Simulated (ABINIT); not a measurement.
## InGaP2: berry calculation

InGaP2 (R3m, 4 atoms in the cell), computed with Kohn-Sham DFT of a periodic cell, PBEsol, JTH PAW PBE v2.0, no spin polarisation (ABINIT 10.8.3).

The structure derives from a Materials Project entry.

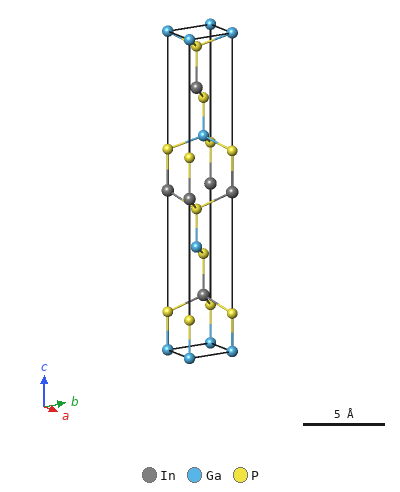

*The input geometry (ball-and-stick view of the cell 3 times as large as that of the calculation, set on its symmetry axes, seen slightly off an axis). An atom can appear more than once, as a periodic image.*

Near neighbours in the periodic cell (some may lie outside the picture): In has 4 P at 2.52 to 2.58 Å; Ga has 4 P at 2.38 to 2.45 Å; P has 3 Ga at 2.45 Å and 1 In at 2.58 Å; P has 1 Ga at 2.38 Å and 3 In at 2.52 Å.

**Input**
```
# Pseudopotentials
pp_dirpath "./"
pseudos "In.GGA_PBE-JTH.xml, Ga.GGA_PBE-JTH.xml, P.GGA_PBE-JTH.xml"

# Structure
acell 3*1.0
rprim
     3.8311773888     2.2119312967    12.5370908571
    -3.8311773888     2.2119312967    12.5370908571
     0.0000000000    -4.4238625936    12.5370908571
ntypat 3
znucl 49 31 15
natom 4
typat 1 2 3 3
xred
   0.4997530000   0.4997530000   0.4997530000
   0.9997810000   0.9997810000   0.9997810000
   0.3700420000   0.3700420000   0.3700420000
   0.8804250000   0.8804250000   0.8804250000

# Plane-wave basis
ecut 22.0
pawecutdg 44.0
pawxcdev 0

# k points
kptopt 3
ngkpt 6 6 6
nshiftk 1
shiftk 0.0 0.0 0.0
istwfk *1

# Exchange and correlation
ixc -116133

# Bands and occupations
nband 18
occopt 1

# SCF cycle
nstep 80
diemac 6.0
tolvrs 1.0e-11

# Output
iomode 3
prteig 0
prtebands 0
prtwf 0
prtden 0

# Berry phase
berryopt -1
rfdir 1 1 1
```

Run on 1 thread of Intel Xeon (Granite Rapids), 32 GiB of memory available, shared host.

Launched with:
```bash
abinit run.abi > log 2>&1
```

**The program's output**
```
.Version 10.8.3 of ABINIT
 Symmetries : space group R3 m (#160); Bravais hR (rhombohedral)
================================================================================
 Values of the parameters that define the memory need of the present run
     intxc =       0    ionmov =       0      iscf =      17    lmnmax =      18
     lnmax =       6     mgfft =      60  mpssoang =       3    mqgrid =    3001
     natom =       4  nloc_mem =       2    nspden =       1   nspinor =       1
    nsppol =       1      nsym =       6    n1xccc =       1    ntypat =       3
    occopt =       1   xclevel =       2
       mpw =        3156          nfft =      216000          nkpt =         216
 PAW method is used; the additional fine FFT grid is defined by:
   mgfftf=        80    nfftf =    512000
================================================================================
================================================================================

--------------------------------------------------------------------------------
------------- Echo of variables that govern the present computation ------------
--------------------------------------------------------------------------------
 -outvars: echo values of preprocessed input variables --------
            acell      1.0000000000E+00  1.0000000000E+00  1.0000000000E+00 Bohr
              amu      1.14820000E+02  6.97230000E+01  3.09737620E+01
         berryopt          -1
           diemac      6.00000000E+00
             ecut      2.20000000E+01 Hartree
                       outvar_i_n : Printing only first  50 k-points.
              ixc     -116133
                       outvar_i_n : Printing only first  50 k-points.
           kptopt           3
         kptrlatt        6    0    0      0    6    0      0    0    6
          kptrlen      4.59741287E+01
            natom           4
            nband          18
            ngfft          60      60      60
          ngfftdg          80      80      80
             nkpt         216
            nstep          80
             nsym           6
           ntypat           3
        pawecutdg      4.40000000E+01 Hartree
         pawxcdev           0
           prtden           0
        prtebands           0
           prteig           0
            prtwf           0
            rprim      3.8311773888E+00  2.2119312967E+00  1.2537090857E+01
                      -3.8311773888E+00  2.2119312967E+00  1.2537090857E+01
                       0.0000000000E+00 -4.4238625936E+00  1.2537090857E+01
          spgroup         160
           tolvrs      1.00000000E-11
            typat      1  2  3  3
           useylm           1
                       outvars : Printing only first  50 k-points.
           xangst      1.5135062133E-16 -5.2891708142E-11  9.9465981042E+00
                      -3.0356904385E-16 -1.0581269663E-10  1.9898669541E+01
                      -3.7343833789E-18 -3.9163549229E-11  7.3649563998E+00
                       3.3736217874E-16 -9.3180379297E-11  1.7523123695E+01
            xcart      2.8601122330E-16 -9.9950842719E-11  1.8796346301E+01
                      -5.7366235319E-16 -1.9995701728E-10  3.7603035703E+01
                      -7.0569618352E-18 -7.4008382161E-11  1.3917750525E+01
                       6.3752212305E-16 -1.7608539718E-10  3.3113904654E+01
             xred      4.9975300000E-01  4.9975300000E-01  4.9975300000E-01
                       9.9978100000E-01  9.9978100000E-01  9.9978100000E-01
                       3.7004200000E-01  3.7004200000E-01  3.7004200000E-01
                       8.8042500000E-01  8.8042500000E-01  8.8042500000E-01
            znucl       49.00000   31.00000   15.00000

================================================================================

 chkinp: Checking input parameters for consistency.

================================================================================
== DATASET  1 ==================================================================

--- !DatasetInfo
iteration_state: {dtset: 1, }
dimensions: {natom: 4, nkpt: 216, mband: 18, nsppol: 1, nspinor: 1, nspden: 1, mpw: 3156, }
cutoff_energies: {ecut:  22.0, pawecutdg:  44.0, }
electrons: {nelect:   3.60000000E+01, charge:   0.00000000E+00, occopt:   1.00000000E+00, tsmear:   1.00000000E-02, }
meta: {optdriver: 0, ionmov: 0, optcell: 0, iscf: 17, paral_kgb: 0, }
...

 Real(R)+Recip(G) space primitive vectors, cartesian coordinates (Bohr,Bohr^-1):
 R(1)=  3.8311774  2.2119313 12.5370909  G(1)=  0.1305082  0.0753489  0.0265878
 R(2)= -3.8311774  2.2119313 12.5370909  G(2)= -0.1305082  0.0753489  0.0265878
 R(3)=  0.0000000 -4.4238626 12.5370909  G(3)=  0.0000000 -0.1506979  0.0265878
 Unit cell volume ucvol=  6.3745850E+02 bohr^3
 Angles (23,13,12)=  3.34972343E+01  3.34972343E+01  3.34972343E+01 degrees

 Coarse grid specifications (used for wave-functions):

 getcut: wavevector=  0.0000  0.0000  0.0000  ngfft=  60  60  60
         ecut(hartree)=     22.000   => boxcut(ratio)=   2.13745

 Fine grid specifications (used for densities):

 getcut: wavevector=  0.0000  0.0000  0.0000  ngfft=  80  80  80
         ecut(hartree)=     44.000   => boxcut(ratio)=   2.01557

--- Pseudopotential description ------------------------------------------------
- pspini: atom type   1  psp file is ./In.GGA_PBE-JTH.xml
 Pseudopotential format is: paw10
 basis_size (lnmax)=  6 (lmn_size= 18), orbitals=   0   0   1   1   2   2
 Spheres core radius: rc_sph= 2.50644782
 Shapefunction is BESSEL type: shapef(r,l)=aa(1,l)*jl(q(1,l)*r)+aa(2,l)*jl(q(2,l)*r)
 Radius for shape functions =  1.40569481
 Compensation charge density is not taken into account in XC energy/potential

- pspini: atom type   2  psp file is ./Ga.GGA_PBE-JTH.xml
 Pseudopotential format is: paw10
 basis_size (lnmax)=  6 (lmn_size= 18), orbitals=   0   0   1   1   2   2
 Spheres core radius: rc_sph= 2.10359248
 Shapefunction is BESSEL type: shapef(r,l)=aa(1,l)*jl(q(1,l)*r)+aa(2,l)*jl(q(2,l)*r)
 Radius for shape functions =  1.80829011
 Compensation charge density is not taken into account in XC energy/potential

- pspini: atom type   3  psp file is ./P.GGA_PBE-JTH.xml
 Pseudopotential format is: paw10
 basis_size (lnmax)=  4 (lmn_size=  8), orbitals=   0   0   1   1
 Spheres core radius: rc_sph= 1.60765221
 Shapefunction is SIN type: shapef(r)=[sin(pi*r/rshp)/(pi*r/rshp)]**2
 Radius for shape functions =  1.60765221
 Compensation charge density is not taken into account in XC energy/potential

   1.80553378E+03                                ecore*ucvol(ha*bohr**3)
--------------------------------------------------------------------------------

  initberry: for direction 1, nkstr =   6, nstr =     36
  initberry: for direction 2, nkstr =   6, nstr =     36
  initberry: for direction 3, nkstr =   6, nstr =     36

================================================================================

--- !BeginCycle
iteration_state: {dtset: 1, }
solver: {iscf: 17, nstep: 80, nline: 4, wfoptalg: 10, }
tolerances: {tolvrs: 1.00E-11, }
...

     iter   Etot(hartree)      deltaE(h)  residm     nres2
 ETOT  1  -150.13433034096    -1.501E+02 2.520E-01 1.386E+01
 ETOT  2  -150.45372961290    -3.194E-01 4.871E-02 5.722E+00
 ETOT  3  -150.45288036026     8.493E-04 1.449E-03 1.270E+00
 ETOT  4  -150.45254442952     3.359E-04 1.093E-03 5.925E-02
 ETOT  5  -150.45263520430    -9.077E-05 5.213E-04 9.890E-03
 ETOT  6  -150.45265661429    -2.141E-05 2.468E-04 1.301E-03
 ETOT  7  -150.45266841287    -1.180E-05 1.308E-04 2.559E-04
 ETOT  8  -150.45267295952    -4.547E-06 5.792E-05 4.375E-05
 ETOT  9  -150.45267473425    -1.775E-06 3.376E-05 6.626E-06
 ETOT 10  -150.45267551896    -7.847E-07 1.746E-05 7.863E-07
 ETOT 11  -150.45267589949    -3.805E-07 9.149E-06 3.705E-07
 ETOT 12  -150.45267609286    -1.934E-07 5.123E-06 5.408E-08
 ETOT 13  -150.45267619247    -9.961E-08 2.573E-06 2.698E-08
 ETOT 14  -150.45267624449    -5.202E-08 1.519E-06 4.976E-09
 ETOT 15  -150.45267627190    -2.741E-08 7.370E-07 8.034E-10
 ETOT 16  -150.45267628646    -1.456E-08 4.490E-07 5.297E-10
 ETOT 17  -150.45267629423    -7.767E-09 2.134E-07 7.137E-10
 ETOT 18  -150.45267629839    -4.165E-09 1.323E-07 1.416E-09
 ETOT 19  -150.45267630063    -2.242E-09 6.222E-08 2.175E-09
 ETOT 20  -150.45267630184    -1.209E-09 3.900E-08 2.730E-09
 ETOT 21  -150.45267630250    -6.534E-10 1.824E-08 1.718E-09
 ETOT 22  -150.45267630285    -3.500E-10 1.153E-08 1.061E-09
 ETOT 23  -150.45267630304    -1.921E-10 5.367E-09 6.210E-10
 ETOT 24  -150.45267630315    -1.102E-10 3.407E-09 5.101E-10
 ETOT 25  -150.45267630320    -5.292E-11 1.583E-09 2.164E-10
 ETOT 26  -150.45267630323    -2.856E-11 1.007E-09 9.032E-12

 At SCF step   26       nres2   =  9.03E-12 < tolvrs=  1.00E-11 =>converged.

 Computing the polarization (Berry phase) for reciprocal vector:
  0.16667  0.00000  0.00000 (in reduced coordinates)
  0.02175  0.01256  0.00443 (in cartesian coordinates - atomic units)
 Number of strings:    36
 Number of k points in string:    6

 Summary of the results
 Electronic Berry phase    -9.981178986E-01
            Ionic phase    -2.537230000E-01
            Total phase    -1.251840899E+00
    Remapping in [-1,1]     7.481591014E-01

           Polarization     7.669705111E-03 (a.u. of charge)/bohr^2
           Polarization     4.388203856E-01 C/m^2

 Computing the polarization (Berry phase) for reciprocal vector:
  0.00000  0.16667  0.00000 (in reduced coordinates)
 -0.02175  0.01256  0.00443 (in cartesian coordinates - atomic units)
 Number of strings:    36
 Number of k points in string:    6

 Summary of the results
 Electronic Berry phase    -9.981153497E-01
            Ionic phase    -2.537230000E-01
            Total phase    -1.251838350E+00
    Remapping in [-1,1]     7.481616503E-01

           Polarization     7.669731241E-03 (a.u. of charge)/bohr^2
           Polarization     4.388218806E-01 C/m^2

 Computing the polarization (Berry phase) for reciprocal vector:
  0.00000  0.00000  0.16667 (in reduced coordinates)
 -0.00000 -0.02512  0.00443 (in cartesian coordinates - atomic units)
 Number of strings:    36
 Number of k points in string:    6

 Summary of the results
 Electronic Berry phase    -9.981195810E-01
            Ionic phase    -2.537230000E-01
            Total phase    -1.251842581E+00
    Remapping in [-1,1]     7.481574190E-01

           Polarization     7.669687863E-03 (a.u. of charge)/bohr^2
           Polarization     4.388193987E-01 C/m^2

 Polarization in cartesian coordinates (a.u.):
 (the sum of the electronic and ionic Berry phase has been folded into [-1, 1])
     Electronic berry phase:       -0.153190201E-07   0.205208241E-07  -0.588908507E-01
     ...includes PAW on-site term:  0.000000000E+00  -0.425205001E-22   0.638028836E-05
     Ionic:                        -0.649436904E-19   0.795798087E-13  -0.149701430E-01
     Total:                        -0.153190201E-07   0.205202762E-07   0.441428370E-01

 Polarization in cartesian coordinates (C/m^2):
 (the sum of the electronic and ionic Berry phase has been folded into [-1, 1])
     Electronic berry phase:       -0.876474153E-06   0.117409415E-05  -0.336942626E+01
     ...includes PAW on-site term:  0.000000000E+00  -0.243280048E-20   0.365046708E-03
     Ionic:                        -0.371573807E-17   0.455314016E-11  -0.856513231E+00
     Total:                        -0.876474153E-06   0.117406281E-05   0.252562210E+01

 Cartesian components of stress tensor (hartree/bohr^3)
  sigma(1 1)=  8.61395637E-05  sigma(3 2)=  2.40843512E-14
  sigma(2 2)=  8.61395635E-05  sigma(3 1)=  0.00000000E+00
  sigma(3 3)=  8.99397481E-05  sigma(2 1)=  0.00000000E+00

--- !ResultsGS
iteration_state: {dtset: 1, }
comment   : Summary of ground state results
lattice_vectors:
- [  3.8311774,   2.2119313,  12.5370909, ]
- [ -3.8311774,   2.2119313,  12.5370909, ]
- [  0.0000000,  -4.4238626,  12.5370909, ]
lattice_lengths: [  13.29471,   13.29471,   13.29471, ]
lattice_angles: [ 33.497,  33.497,  33.497, ] # degrees, (23, 13, 12)
lattice_volume:   6.3745850E+02
convergence: {deltae: -2.856E-11, res2:  9.032E-12, residm:  1.007E-09, diffor: null, }
etotal    :  -1.50452676E+02
entropy   :   0.00000000E+00
fermie    :   1.64814240E-01
cartesian_stress_tensor: # hartree/bohr^3
- [  8.61395637E-05,   0.00000000E+00,   0.00000000E+00, ]
- [  0.00000000E+00,   8.61395635E-05,   2.40843512E-14, ]
- [  0.00000000E+00,   2.40843512E-14,   8.99397481E-05, ]
pressure_GPa:  -2.5716E+00
xred      :
- [  4.9975E-01,   4.9975E-01,   4.9975E-01, In]
- [  9.9978E-01,   9.9978E-01,   9.9978E-01, Ga]
- [  3.7004E-01,   3.7004E-01,   3.7004E-01,  P]
- [  8.8043E-01,   8.8043E-01,   8.8043E-01,  P]
cartesian_forces: # hartree/bohr
- [  6.18859269E-20,   5.67865701E-20,  -7.53662263E-04, ]
- [ -7.00076401E-20,  -6.60012743E-20,  -1.59563722E-04, ]
- [  3.32513162E-20,   4.02765468E-20,   1.10980291E-03, ]
- [ -2.51296030E-20,  -3.10618427E-20,  -1.96576925E-04, ]
force_length_stats: {min:   1.59563722E-04, max:   1.10980291E-03, mean:   5.54901455E-04, }
...

 Integrated electronic density in atomic spheres:
 ------------------------------------------------
 Atom  Sphere_radius  Integrated_density
    1        2.50645         11.26234546
    2        2.10359         11.01377521
    3        1.60765          1.53945889
    4        1.60765          1.56684235

================================================================================

 ----iterations are completed or convergence reached----

 Mean square residual over all n,k,spin=   26.525E-14; max=  10.074E-10
 reduced coordinates (array xred) for    4 atoms
       0.499753000000      0.499753000000      0.499753000000
       0.999781000000      0.999781000000      0.999781000000
       0.370042000000      0.370042000000      0.370042000000
       0.880425000000      0.880425000000      0.880425000000
 rms dE/dt=  8.5598E-03; max dE/dt=  9.6306E-03; dE/dt below (all hartree)
    1       0.009630575709      0.009630575709      0.009630575709
    2       0.002182308326      0.002182308326      0.002182308326
    3      -0.013731856484     -0.013731856484     -0.013731856484
    4       0.002646346214      0.002646346214      0.002646346214

 cartesian coordinates (angstrom) at end:
    1      0.00000000000000    -0.00000000005289     9.94659810415414
    2     -0.00000000000000    -0.00000000010581    19.89866954109196
    3     -0.00000000000000    -0.00000000003916     7.36495639977630
    4      0.00000000000000    -0.00000000009318    17.52312369480505

 cartesian forces (hartree/bohr) at end:
    1      0.00000000000000     0.00000000000000    -0.00075366226308
    2     -0.00000000000000    -0.00000000000000    -0.00015956372232
    3      0.00000000000000     0.00000000000000     0.00110980291073
    4     -0.00000000000000    -0.00000000000000    -0.00019657692533
 frms,max,avg= 3.9409944E-04 1.1098029E-03   0.000E+00  0.000E+00 -1.450E-05 h/b

 cartesian forces (eV/Angstrom) at end:
    1      0.00000000000000     0.00000000000000    -0.03875487177253
    2     -0.00000000000000    -0.00000000000000    -0.00820509650167
    3      0.00000000000000     0.00000000000000     0.05706836019963
    4     -0.00000000000000    -0.00000000000000    -0.01010839192542
 frms,max,avg= 2.0265408E-02 5.7068360E-02   0.000E+00  0.000E+00 -7.458E-04 e/A
 length scales=  1.000000000000  1.000000000000  1.000000000000 bohr
              =  0.529177210544  0.529177210544  0.529177210544 angstroms
 Fermi (or HOMO) energy (hartree) =   0.16481   Average Vxc (hartree)=  -0.34315
 Eigenvalues (hartree) for nkpt= 216  k points:
 kpt#   1, nband= 18, wtk=  0.00463, kpt=  0.0000  0.0000  0.0000 (reduced coord)
  -0.37459   -0.37242   -0.37242   -0.37033   -0.37033   -0.35629   -0.35419   -0.35419
  -0.34903   -0.34903   -0.27000   -0.20332   -0.06091    0.12163    0.12163    0.15798
   0.16481    0.16481
 prteigrs : prtvol=0 or 1, do not print more k-points.

--- !EnergyTerms
iteration_state     : {dtset: 1, }
comment             : Components of total free energy in Hartree
kinetic             :  2.38139231984781E+01
hartree             :  5.23677310967106E+01
xc                  : -1.35276532473140E+01
Ewald energy        : -9.15763677659450E+01
psp_core            :  2.83239422943268E+00
local_psp           : -1.38995003948343E+02
PAW spherical_terms :  1.46323002904769E+01
total_energy        : -1.50452676146504E+02
total_energy_eV     : -4.09402588236401E+03
...

--- !EnergyTermsDC
iteration_state     : {dtset: 1, }
comment             : '"Double-counting" decomposition of free energy'
band_energy         : -7.44903503526428E+00
Ewald energy        : -9.15763677659450E+01
psp_core            :  2.83239422943268E+00
xc_dc               : -5.43868037818786E+01
PAW spherical_terms :  1.27136050425230E-01
total_energy_dc     : -1.50452676303230E+02
total_energy_dc_eV  : -4.09402588662874E+03
...

--- !EnergyTermsWithPAWCore
iteration_state     : {dtset: 1, }
comment             : 'Components of total free energy, including PAW core contributions'
Total energy        : -8.50473839407211E+03
Total energy DC     : -8.50473839422884E+03
Total energy (eV)   : -2.31425721362120E+05
Total energy DC (eV): -2.31425721366385E+05
...

 Cartesian components of stress tensor (hartree/bohr^3)
  sigma(1 1)=  8.61395637E-05  sigma(3 2)=  2.40843512E-14
  sigma(2 2)=  8.61395635E-05  sigma(3 1)=  0.00000000E+00
  sigma(3 3)=  8.99397481E-05  sigma(2 1)=  0.00000000E+00

-Cartesian components of stress tensor (GPa)         [Pressure= -2.5716E+00 GPa]
- sigma(1 1)=  2.53431346E+00  sigma(3 2)=  7.08586075E-10
- sigma(2 2)=  2.53431346E+00  sigma(3 1)=  0.00000000E+00
- sigma(3 3)=  2.64611875E+00  sigma(2 1)=  0.00000000E+00

== END DATASET(S) ==============================================================
================================================================================

 -outvars: echo values of variables after computation  --------
            acell      1.0000000000E+00  1.0000000000E+00  1.0000000000E+00 Bohr
           etotal     -1.5045267630E+02
            fcart      6.1885926928E-20  5.6786570136E-20 -7.5366226308E-04
                      -7.0007640119E-20 -6.6001274299E-20 -1.5956372232E-04
                       3.3251316240E-20  4.0276546833E-20  1.1098029107E-03
                      -2.5129603049E-20 -3.1061842670E-20 -1.9657692533E-04
            rprim      3.8311773888E+00  2.2119312967E+00  1.2537090857E+01
                      -3.8311773888E+00  2.2119312967E+00  1.2537090857E+01
                       0.0000000000E+00 -4.4238625936E+00  1.2537090857E+01
           strten      8.6139563669E-05  8.6139563547E-05  8.9939748141E-05
                       2.4084351161E-14  0.0000000000E+00  0.0000000000E+00
           xangst      1.5135062133E-16 -5.2891708142E-11  9.9465981042E+00
                      -3.0356904385E-16 -1.0581269663E-10  1.9898669541E+01
                      -3.7343833789E-18 -3.9163549229E-11  7.3649563998E+00
                       3.3736217874E-16 -9.3180379297E-11  1.7523123695E+01
             xred      4.9975300000E-01  4.9975300000E-01  4.9975300000E-01
                       9.9978100000E-01  9.9978100000E-01  9.9978100000E-01
                       3.7004200000E-01  3.7004200000E-01  3.7004200000E-01
                       8.8042500000E-01  8.8042500000E-01  8.8042500000E-01
 Calculation completed.
```

**Summary**

| quantity | value |
| --- | --- |
| outcome | converged |
| space group (tolerance 0.01 Å) | R3m (160) |
| electrons treated | 36 |
| free energy | −4094.0259 eV |
| Fermi energy | 4.485 eV |
| pressure | −2.57 GPa |
| largest force (length of the vector) | 0.057 eV/Å |
| wall time | 24 min |
| peak memory | 0.67 GiB |
